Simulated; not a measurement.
**ZrO2: ab initio molecular dynamics**

This session takes ZrO2 and sets out to follow short trajectories in a supercell.

The COD entry's cell or inner coordinates are ideal or old and differ from later refinements, so a difference from it is no clean test against experiment.

Computed with an electronic-structure code (DFT PBEsol, scalar-relativistic, plane waves, PAW, unless a step's input says otherwise).

## (1) The structure to begin with

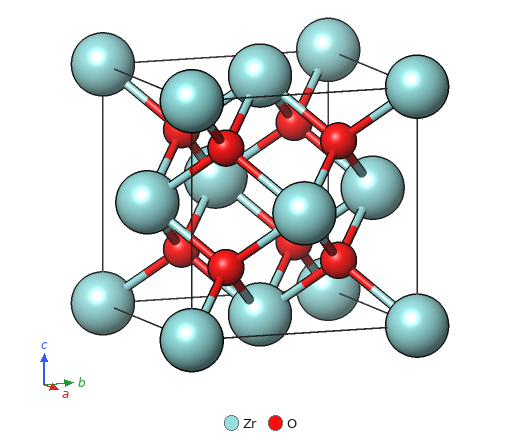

The starting structure, seen slightly off an axis (zirconium light teal, oxygen red). Atoms on the faces are drawn again on the opposite ones. The cell drawn here is the conventional one.

Structure file:

```
Zr O
1.0
     0.00000    2.53500    2.53500
     2.53500    0.00000    2.53500
     2.53500    2.53500    0.00000
Zr O
1 2
Cartesian
  0.0000 0.0000 0.0000
  1.2675 1.2675 1.2675
  3.8025 3.8025 3.8025
```

Source of the structure: the Crystallography Open Database.

## (2) A first look at the start

Input file input.yaml:

```yaml
crystal:
  lattice:
    - [0.0, 2.535, 2.535]
    - [2.535, 0.0, 2.535]
    - [2.535, 2.535, 0.0]
  atoms:
    - { symbol: Zr, position: [0.0, 0.0, 0.0] }
    - { symbol: O, position: [0.25, 0.25, 0.25] }
    - { symbol: O, position: [0.75, 0.75, 0.75] }
basis:
  ecutwfc: 420
kpoints:
  mp_grid: { grid: [6, 6, 6] }
hamiltonian:
  xc: pbesol
scf:
  occupations: { method: gaussian, width: 0.1 }
output:
  forces: true
  stress: true
  eigenvalues: true
```

Command:

```bash
$ dft run input.yaml --threads 4 --pin off --max-ram 5120MiB --backend cpu --events-out ev --progress --plain --runs-dir out
```

Output (excerpt; [...] marks lines left out):

```text
[...]
SCF converged after 6 iterations
Free energy (F): -5255.627961 eV
[...]
E sigma→0 (E₀):  -5255.627961 eV
Fermi energy:    13.868149 eV
[...]
--- Forces (eV/Å), atoms counted from 1 ---
  atom   1  Zr    -0.00000000     0.00000000     0.00000000
  atom   2  O      0.00000000     0.00000000     0.00000000
  atom   3  O      0.00000000     0.00000000     0.00000000
[...]
--- Stress (GPa, compression-positive) ---
       -0.884183       0.000000      -0.000000
       -0.000000      -0.884183       0.000000
       -0.000000       0.000000      -0.884183
  P = ⅓ Tr σ = -0.8842 GPa (-8.842 kbar)
--- Band table (eV; the first three rows and the last of 16) ---
  k-point 0: bands = ["-35.6862", "-13.5455", "-13.5455", "-13.5455", "-5.9919", "-3.3326", "6.8550", "6.8550", "6.8550", "11.6635", "11.6635", "11.6635", "15.5272", "15.5272", "18.6649", "21.7462"]
[...]
```

Wall time 0.33 s (4 threads of an x86-64 CPU, shared host); peak memory 0.35 GiB.

No relaxation comes first: the listed cell is the starting point.

## (3) Reference: the perfect supercell

Input file input.yaml:

```yaml
crystal:
  lattice:
    - [-2.535, 2.535, 5.07]
    - [-5.07, -2.535, 2.535]
    - [2.535, -2.535, 5.07]
  atoms:
    - { symbol: Zr, position: [0.0, 0.0, 0.0] }
    - { symbol: Zr, position: [0.3333333333, 0.3333333333, 0.0] }
    - { symbol: Zr, position: [0.1666666667, 0.6666666667, 0.5] }
    - { symbol: Zr, position: [0.5, 0.0, 0.5] }
    - { symbol: Zr, position: [0.6666666667, 0.6666666667, 0.0] }
    - { symbol: Zr, position: [0.8333333333, 0.3333333333, 0.5] }
    - { symbol: O, position: [0.2916666667, 0.6666666667, 0.125] }
    - { symbol: O, position: [0.625, 0.0, 0.125] }
    - { symbol: O, position: [0.4583333333, 0.3333333333, 0.625] }
    - { symbol: O, position: [0.7916666667, 0.6666666667, 0.625] }
    - { symbol: O, position: [0.9583333333, 0.3333333333, 0.125] }
    - { symbol: O, position: [0.125, 1.0, 0.625] }
    - { symbol: O, position: [0.875, 0.0, 0.375] }
    - { symbol: O, position: [0.2083333333, 0.3333333333, 0.375] }
    - { symbol: O, position: [0.0416666667, 0.6666666667, 0.875] }
    - { symbol: O, position: [0.375, 0.0, 0.875] }
    - { symbol: O, position: [0.5416666667, 0.6666666667, 0.375] }
    - { symbol: O, position: [0.7083333333, 0.3333333333, 0.875] }
  symmetry: { detect: false }
basis:
  ecutwfc: 420
kpoints:
  mp_grid: { grid: [2, 2, 2], shift: [0.5, 0.5, 0.5] }
hamiltonian:
  xc: pbesol
scf:
  occupations: { method: gaussian, width: 0.1 }
output:
  forces: true
  stress: true
  eigenvalues: true
```

Command:

```bash
$ dft run input.yaml --threads 4 --pin off --max-ram 5120MiB --backend cpu --events-out ev --progress --plain --runs-dir out
```

Output (excerpt; [...] marks lines left out):

```text
Warning: RAYON_NUM_THREADS=4 ignored (pool sized by the plan → 4); use --threads N
[...]
Pseudopotentials: kind: paw
Pseudopotential: Zr, paw, valence charge 12, recommended cutoff 420 eV (normal), Zr.paw
Pseudopotential: O, paw, valence charge 6, recommended cutoff 420 eV (normal), O.paw
Functional definition: PBEsol
[...]
Crystal: 18 atoms, lattice volume = 195.486 Å³
Basis set: ecut = 420 eV, 3833 PW (Γ), exchange–correlation on 90×90×90 points (8 copies of the dense FFT grid, shifted against one another)
Bands: 90, of which v1, the nominal top of the filled ones, is band 72 counted from 1 (71 counted from 0)
Symmetry: 1 space group operations
k-points: 4 of 8 (time reversal used)
[...]
SCF iter   1: F=—  HF=-31533.887462 eV  |F-HF|=—  |Δ(HF+E_count)|=         —  Δρ=1.65e-2  dr2=4.27e-1  ethr=1.77e-3  ⟨swp⟩=6.2  Hψ=1379  notcnv=0
[...]
SCF iter   8: F=-31533.777943 eV  HF=-31533.777943 eV  |F-HF|=1.57e-9  |Δ(HF+E_count)|=   8.33e-8  Δρ=2.91e-6  dr2=1.15e-8  ethr=6.94e-11  ⟨swp⟩=3.0  Hψ=1209  notcnv=0
[...]
SCF converged after 8 iterations
Free energy (F): -31533.777943 eV
[...]
E sigma→0 (E₀):  -31533.777943 eV
Fermi energy:    13.900297 eV
[...]
--- Forces (eV/Å), atoms counted from 1 ---
  atom   1  Zr    -0.00000813    -0.00001973     0.00000407
  atom   2  Zr    -0.00000832     0.00000391     0.00000051
  atom   3  Zr     0.00000005     0.00000265    -0.00000268
  atom   4  Zr    -0.00000148     0.00001062     0.00000952
  atom   5  Zr     0.00001749     0.00001476    -0.00000326
  atom   6  Zr    -0.00000001    -0.00001200    -0.00000800
  atom   7  O      0.00313960     0.00314898    -0.00024668
  atom   8  O      0.00314330     0.00315140    -0.00024666
[...]
--- Stress (GPa, compression-positive) ---
       -0.914590       0.014342       0.058316
        0.014342      -0.994370       0.058323
        0.058316       0.058323      -0.842839
  P = ⅓ Tr σ = -0.9173 GPa (-9.173 kbar)
--- Band table (eV) ---
[...]
```

Run time: 1.2 s. Hardware: 4 threads of an x86-64 CPU, shared host; peak memory 0.66 GiB.

## (4) Dynamics at 2600 K

91 steps of 2 fs with a Langevin thermostat, velocities drawn for 2600 K, at 1.10 times the reference volume.

Edit input.yaml of step 3 so:

```diff
@@ -2,5 +2,5 @@
   lattice:
-    - [-2.535, 2.535, 5.07]
-    - [-5.07, -2.535, 2.535]
-    - [2.535, -2.535, 5.07]
+    - [-2.6168300927, 2.6168300927, 5.2336601854]
+    - [-5.2336601854, -2.6168300927, 2.6168300927]
+    - [2.6168300927, -2.6168300927, 5.2336601854]
   atoms:
@@ -24,3 +24,2 @@
     - { symbol: O, position: [0.7083333333, 0.3333333333, 0.875] }
-  symmetry: { detect: false }
 basis:
@@ -32,3 +31,5 @@
 scf:
-  occupations: { method: gaussian, width: 0.1 }
+  occupations: { method: fermi_dirac, width: 0.2241 }
+  lower_state_search: "off"
+  convergence: { dr2_threshold: 1.0e-07 }
 output:
@@ -36,2 +37,9 @@
   stress: true
-  eigenvalues: true
+md:
+  timestep: 2.0
+  n_steps: 91
+  ensemble: nvt_langevin
+  temperature: 2600.0
+  initial_velocities: maxwell_boltzmann
+  seed: 66992
+  friction: 0.05
```

Command:

```bash
$ dft run input.yaml --threads 4 --pin off --max-ram 5120MiB --backend cpu --events-out ev --progress --plain --runs-dir out
```

Output (excerpt; [...] marks lines left out):

```text
Warning: md: disabling space-group detection — thermal motion breaks the input geometry's symmetry, so no spatial operation reduces the k-mesh or symmetrises the density; time reversal is kept, so that k and −k are solved as one point where they differ and the mesh holds both, and exact [...]
Warning: output.stress: scf.convergence.dr2_threshold = 1e-7 eV (the SCF's general default) is looser than the 1.8e-9 eV advised for a printed stress (1e-10 eV for each atom of the cell: 18). What an SCF threshold leaves in a stress goes as its square root, and in the free energy as the [...]
Warning: RAYON_NUM_THREADS=4 ignored (pool sized by the plan → 4); use --threads N
band count auto-derived: 97 (N_el = 144.0; filled up to band 72; 90 by the electrons, moments and atoms)
[...]
[... 4 set-up lines as earlier in the session ...]
[...]
Crystal: 18 atoms, lattice volume = 215.034 Å³
Basis set: ecut = 420 eV, 4233 PW (Γ), exchange–correlation on 90×90×90 points (8 copies of the dense FFT grid, shifted against one another)
Bands: 97, of which v1, the nominal top of the filled ones, is band 72 counted from 1 (71 counted from 0)
[... 1 set-up line as earlier in the session ...]
k-points: 4 of 8 (time reversal used)
[...]
SCF iter   1: F=—  HF=-31532.488662 eV  |F-HF|=—  |Δ(HF+E_count)|=         —  Δρ=1.64e-2  dr2=4.88e-1  ethr=1.77e-3  ⟨swp⟩=5.0  Hψ=1423  notcnv=0
[...]
md step     0: t =     0.00 fs  T =  2455.6 K  F+E_penalty+E_count = -31532.37065596 eV  E_kin = 5.713292 eV  P_inst = -17.5953 GPa  (8 SCF iters)
[...]
md step     5: t =    10.00 fs  T =  2193.8 K  F+E_penalty+E_count = -31529.97656140 eV  E_kin = 5.104236 eV  P_inst = -12.0277 GPa  (7 SCF iters)
[...]
md step    10: t =    20.00 fs  T =  2256.3 K  F+E_penalty+E_count = -31527.92829439 eV  E_kin = 5.249601 eV  P_inst = -5.6563 GPa  (8 SCF iters)
[...]
md step    15: t =    30.00 fs  T =  2064.7 K  F+E_penalty+E_count = -31526.64227048 eV  E_kin = 4.803856 eV  P_inst = -0.6015 GPa  (7 SCF iters)
[...]
md step    18: t =    36.00 fs  T =  1645.3 K  F+E_penalty+E_count = -31526.33490719 eV  E_kin = 3.828057 eV  P_inst = 0.9125 GPa  (7 SCF iters)
md step    19: t =    38.00 fs  T =  1414.7 K  F+E_penalty+E_count = -31526.52468963 eV  E_kin = 3.291624 eV  P_inst = 0.4142 GPa  (7 SCF iters)
```

## (5) More of the same log: dynamics (nvt_langevin) at 2600 K, volume x 1.1

Output, continued (excerpt; [...] marks lines left out):

```text
md step    20: t =    40.00 fs  T =  1633.7 K  F+E_penalty+E_count = -31526.94694315 eV  E_kin = 3.801190 eV  P_inst = -0.2086 GPa  (8 SCF iters)
[...]
md step    38: t =    76.00 fs  T =  2715.1 K  F+E_penalty+E_count = -31527.47903076 eV  E_kin = 6.317244 eV  P_inst = 2.3883 GPa  (7 SCF iters)
[...]
md step    56: t =   112.00 fs  T =  3350.9 K  F+E_penalty+E_count = -31525.96201982 eV  E_kin = 7.796482 eV  P_inst = 2.5487 GPa  (7 SCF iters)
[...]
md step    74: t =   148.00 fs  T =  2245.3 K  F+E_penalty+E_count = -31528.06166998 eV  E_kin = 5.224040 eV  P_inst = -0.5021 GPa  (7 SCF iters)
[...]
md step    90: t =   180.00 fs  T =  2072.2 K  F+E_penalty+E_count = -31528.38411213 eV  E_kin = 4.821426 eV  P_inst = -1.4831 GPa  (9 SCF iters)
[...]
md step    91: t =   182.00 fs  T =  2219.8 K  F+E_penalty+E_count = -31528.24610594 eV  E_kin = 5.164784 eV  P_inst = -1.2306 GPa  (9 SCF iters)
SCF converged after 9 iterations
Free energy (F): -31528.246106 eV
[...]
E sigma→0 (E₀):  -31528.234559 eV
Entropy (-TS):   -0.023094 eV (-1.283 meV/atom)
Fermi energy:    12.046204 eV
[...]
--- Forces (eV/Å), atoms counted from 1 ---
  atom   1  Zr     0.76717072     1.45546364     0.09269409
  atom   2  Zr     1.62219249     4.06997040     0.99770440
  atom   3  Zr    -0.07832079     4.40763498    -0.29462884
  atom   4  Zr     1.25105408    -1.49032673    -0.63149980
  atom   5  Zr     0.19570987    -5.50501798     0.76985877
  atom   6  Zr    -0.66011026    -0.50854718    -2.17601241
  atom   7  O     -0.87228889     0.54789457    -0.63448357
  atom   8  O     -0.44150773    -0.43074013     0.65489885
[...]
--- Stress (GPa, compression-positive) ---
       -2.153141       1.876596      -0.530755
        1.876595      -8.027024      -3.192626
       -0.530754      -3.192626      -1.207837
  P = ⅓ Tr σ = -3.7960 GPa (-37.960 kbar)
--- MD trajectory: 91 steps, t = 0.0 → 182.0 fs ---
  final state: T = 2219.8 K   F+E_penalty+E_count = -31528.24610594 eV   E_kin = 5.164784 eV
```

Run time: 1.7 min. Hardware: 4 threads of an x86-64 CPU, shared host; peak memory 0.81 GiB.

## (6) Along the run

Every 5 steps (energy changes from step 0; pressure with its kinetic part):

```csv
time (fs),T (K),potential (meV/atom),pressure (GPa)
0.0,2456,0.0,-17.6
10.0,2194,133.0,-12.0
20.0,2256,246.8,-5.7
30.0,2065,318.2,-0.6
40.0,1634,301.3,-0.2
50.0,2917,193.4,-3.0
60.0,3288,258.9,2.4
70.0,3178,330.0,6.3
80.0,3161,285.7,1.8
90.0,2712,354.6,3.8
100.0,3082,441.0,6.8
110.0,3593,384.6,3.6
120.0,3331,281.7,2.3
130.0,2272,353.9,6.5
140.0,2772,256.7,0.3
150.0,2087,239.8,0.3
160.0,1830,279.7,4.3
170.0,2360,225.7,2.3
180.0,2072,221.5,-1.5
```

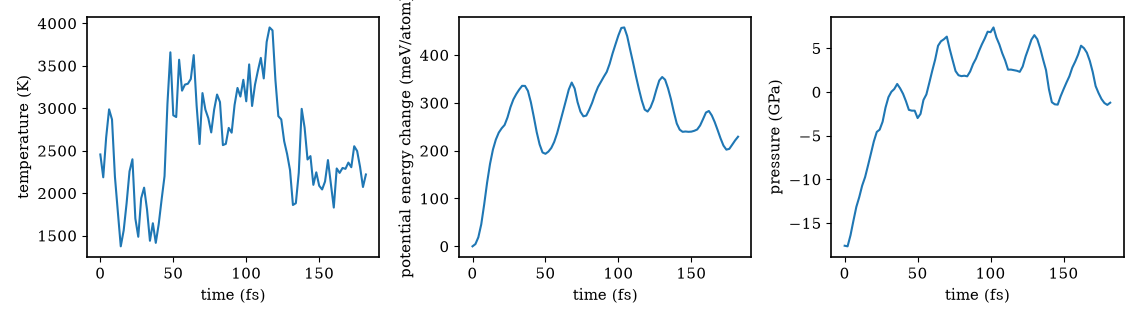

Traces against time.

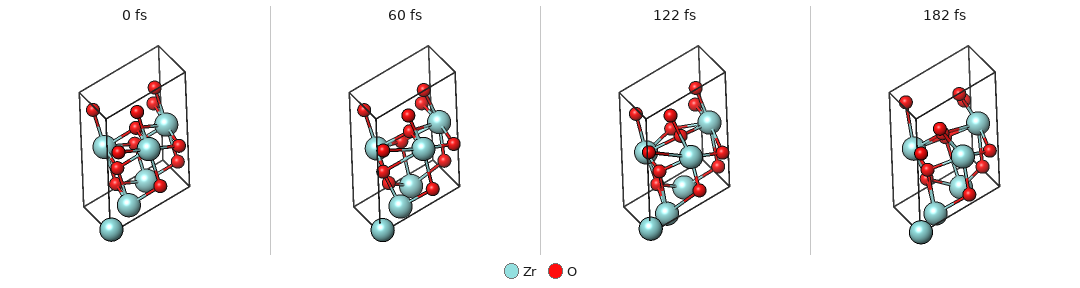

Four frames. Bonds are those of the first frame, kept until they stretch by 40 %. Each atom of the cell is drawn once.

Frames as positions (Å) and forces (eV/Å):

```xyz
18
Lattice="-2.617 2.617 5.234 -5.234 -2.617 2.617 2.617 -2.617 5.234" Properties=species:S:1:pos:R:3:forces:R:3 pbc="T T T" time_fs=122.0 T_K=2906
Zr   -0.205   -0.080    0.108   -0.629    1.247   -1.960
Zr   -2.963    0.069    2.231    0.225    0.163   -0.375
Zr   -2.851   -2.436    5.051    3.383   -1.566    2.429
Zr   -0.236    0.271    4.931    2.016   -1.159    3.218
Zr   -5.418    0.028    4.884   -0.619    3.696   -1.286
Zr   -2.529    0.127    8.003   -2.699   -2.701   -1.935
O    -4.043   -1.257    3.979   -0.923    1.501   -0.161
O    -0.882    1.422    3.529   -1.845    0.168    0.842
O    -1.513   -0.904    6.283    0.639   -0.454    0.611
O    -4.061   -1.214    9.175    0.107    0.734    1.962
O    -4.081    1.427    6.337   -0.431   -3.768    1.618
O    -3.665   -4.383    6.237    0.535    3.697   -0.651
O    -1.201    1.665    6.210   -1.161   -1.056   -0.031
O    -1.172   -1.108    3.757   -1.075   -0.833   -0.472
O    -1.501   -3.705    6.456    1.531    0.383    0.784
O     1.030   -1.596    6.293    0.411    3.600    0.173
O    -3.556   -1.803    7.152   -0.086   -0.876   -3.297
O    -1.383   -1.253    9.183    0.620   -2.775   -1.467
18
Lattice="-2.617 2.617 5.234 -5.234 -2.617 2.617 2.617 -2.617 5.234" Properties=species:S:1:pos:R:3:forces:R:3 pbc="T T T" time_fs=182.0 T_K=2220
Zr   -0.077    0.032   -0.123    0.767    1.455    0.093
Zr   -2.573    0.032    2.071    1.622    4.070    0.998
Zr   -2.726   -2.624    5.161   -0.078    4.408   -0.295
Zr   -0.302    0.352    5.025    1.251   -1.490   -0.632
Zr   -5.227    0.384    4.988    0.196   -5.505    0.770
Zr   -2.537    0.070    7.926   -0.660   -0.509   -2.176
O    -4.223   -1.435    4.322   -0.872    0.548   -0.634
O    -1.255    1.465    3.427   -0.442   -0.431    0.655
O    -1.258   -1.355    6.151   -1.027    0.344    1.423
O    -4.120   -1.372    9.396    0.575    1.218   -1.076
O    -3.820    1.174    6.113   -0.205    1.592    1.773
O    -3.204   -4.184    6.063   -3.409   -2.155   -0.715
O    -1.390    1.457    6.323   -0.064   -1.002   -0.149
O    -1.178   -1.238    3.798    0.397   -0.374   -2.545
O    -1.141   -3.940    6.963    0.656   -1.260   -0.667
O     0.976   -1.324    5.577    1.420   -1.743    1.677
O    -3.806   -1.431    6.872    0.323    0.291    0.582
O    -1.379   -1.437    8.711   -0.450    0.542    0.919
```

Pair distribution functions g(r) over the second half, up to half the cell's height:

```csv
r (Å),O-Zr,O-O
1.65,0.0,0.0
1.75,0.2,0.0
1.85,1.4,0.0
1.95,2.8,0.1
2.05,3.5,0.1
2.15,3.6,0.3
2.25,3.0,0.8
2.35,2.2,1.1
2.45,2.1,1.6
2.55,1.3,1.6
```

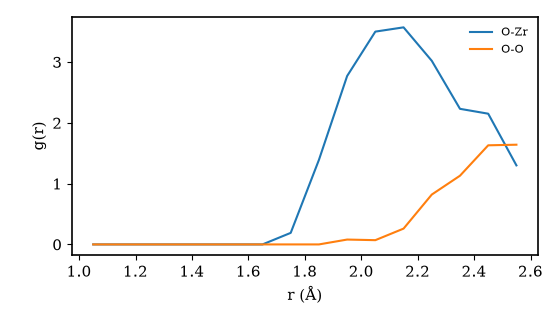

Pair distribution functions, second half of the run.

## (7) The last frame on a finer mesh

Input file input.yaml:

```yaml
crystal:
  lattice:
    - [-2.6168300927, 2.6168300927, 5.2336601854]
    - [-5.2336601854, -2.6168300927, 2.6168300927]
    - [2.6168300927, -2.6168300927, 5.2336601854]
  atoms:
    - { symbol: Zr, position: [0.9958611737, 0.0057251434, 0.9777818745] }
    - { symbol: Zr, position: [0.2849641892, 0.3236128902, 0.9489743641] }
    - { symbol: Zr, position: [0.1620703902, 0.6815784256, 0.4833473877] }
    - { symbol: Zr, position: [0.5456751179, 0.9936845668, 0.4175840821] }
    - { symbol: Zr, position: [0.70419439, 0.616881455, 0.9404759165] }
    - { symbol: Zr, position: [0.8492101709, 0.3142674008, 0.5081712628] }
    - { symbol: O, position: [0.3188725813, 0.720732889, 0.1465686482] }
    - { symbol: O, position: [0.6006269101, 0.9732258107, 0.0675384772] }
    - { symbol: O, position: [0.4119552722, 0.3328591893, 0.5968445564] }
    - { symbol: O, position: [0.8104999857, 0.6995449418, 0.6351214747] }
    - { symbol: O, position: [0.8926279133, 0.337046341, 0.1069473629] }
    - { symbol: O, position: [0.0150518359, 0.9410752137, 0.6729247806] }
    - { symbol: O, position: [0.8803319318, 0.9915131277, 0.3320337509] }
    - { symbol: O, position: [0.2032163485, 0.3077749441, 0.3685461385] }
    - { symbol: O, position: [0.0742788741, 0.6472284389, 0.9325787472] }
    - { symbol: O, position: [0.2909394135, 0.0443026977, 0.7524980973] }
    - { symbol: O, position: [0.5499309476, 0.6670841442, 0.4296326506] }
    - { symbol: O, position: [0.6472834558, 0.3587566008, 0.8378169728] }
basis:
  ecutwfc: 420
kpoints:
  mp_grid: { grid: [6, 6, 4] }
hamiltonian:
  xc: pbesol
scf:
  occupations: { method: fermi_dirac, width: 0.2241 }
output:
  forces: true
  stress: true
  eigenvalues: true
  populations: true
```

Command:

```bash
$ dft run input.yaml --threads 4 --pin off --max-ram 5120MiB --backend cpu --events-out ev --progress --plain --runs-dir out
```

Output (excerpt; [...] marks lines left out):

```text
Warning: RAYON_NUM_THREADS=4 ignored (pool sized by the plan → 4); use --threads N
band count auto-derived: 95 (N_el = 144.0; filled up to band 72; 90 by the electrons, moments and atoms)
[...]
[... 4 set-up lines as earlier in the session ...]
[...]
Crystal: 18 atoms, lattice volume = 215.034 Å³
Basis set: ecut = 420 eV, 4233 PW (Γ), exchange–correlation on 90×90×90 points (8 copies of the dense FFT grid, shifted against one another)
Bands: 95, of which v1, the nominal top of the filled ones, is band 72 counted from 1 (71 counted from 0)
[... 1 set-up line as earlier in the session ...]
Space group: P1 (ITA 1), of the structure as read, at distance tolerance 6.0e-5 Å
k-points: 76 of 144 (time reversal used)
[...]
  atom   5  Zr     0.19519024    -5.49777865     0.77516166
  atom   6  Zr    -0.67262237    -0.50932164    -2.18495380
  atom   7  O     -0.86798229     0.54419363    -0.64338010
  atom   8  O     -0.43615904    -0.43231938     0.65450922
[...]
--- Stress (GPa, compression-positive) ---
       -2.152386       1.863634      -0.540335
        1.863634      -8.013807      -3.201427
       -0.540335      -3.201427      -1.226909
  P = ⅓ Tr σ = -3.7977 GPa (-37.977 kbar)
--- Band table (eV; the first three rows and the last of 76) ---
[...]
--- Löwdin populations: 18 sites ---
  site symbol       q [e]
     0     Zr     10.6490
     1     Zr     10.6210
     2     Zr     10.6260
     3     Zr     10.6076
     4     Zr     10.6360
     5     Zr     10.5496
     6      O      6.6761
     7      O      6.7216
     8      O      6.6641
     9      O      6.6045
    10      O      6.6277
    11      O      6.5379
    12      O      6.6331
    13      O      6.7004
    14      O      6.5464
    15      O      6.6383
    16      O      6.6773
    17      O      6.6238
  spilling = 0.004580 (of n_electrons = 144.000000)
```

Run time: 24 s. Hardware: 4 threads of an x86-64 CPU, shared host; peak memory 1.5 GiB.

Per atom:

```csv
atom,Löwdin electrons
Zr1,10.65
Zr2,10.62
Zr3,10.63
Zr4,10.61
Zr5,10.64
Zr6,10.55
O7,6.68
O8,6.72
O9,6.66
O10,6.60
O11,6.63
O12,6.54
O13,6.63
O14,6.70
O15,6.55
O16,6.64
O17,6.68
O18,6.62
```

The Löwdin counts miss 0.66 of the 144 electrons, which the atomic orbitals do not span, so they are no charges.

Against the trajectory's mesh the free energy moves by +0.2 meV/atom and the forces by up to 0.016 eV/Å.

## (8) Results

| quantity | value |
| --- | --- |
| mean temperature, second half (2600 K run) | 2676 K, spread 580 K |
| mean pressure, second half (2600 K run) | 3.0 GPa |
| mean potential energy above the perfect cell (2600 K run) | 381 meV/atom |
| mean square move, first to last frame (2600 K run) | O 0.26, Zr 0.10 Å² |

**Reading.** Over the second half of the 2600 K run the temperature averages 2676 K, with a standard deviation of 580 K. Among the stored frames no atom gets farther than 1.0 Å from its first place (drift of the whole removed), against a shortest distance of 2.27 Å, so some atoms may be leaving their sites. The coarse mesh of the trajectory leaves force errors of up to 0.02 eV/Å. The trajectories are far too short for converged averages.
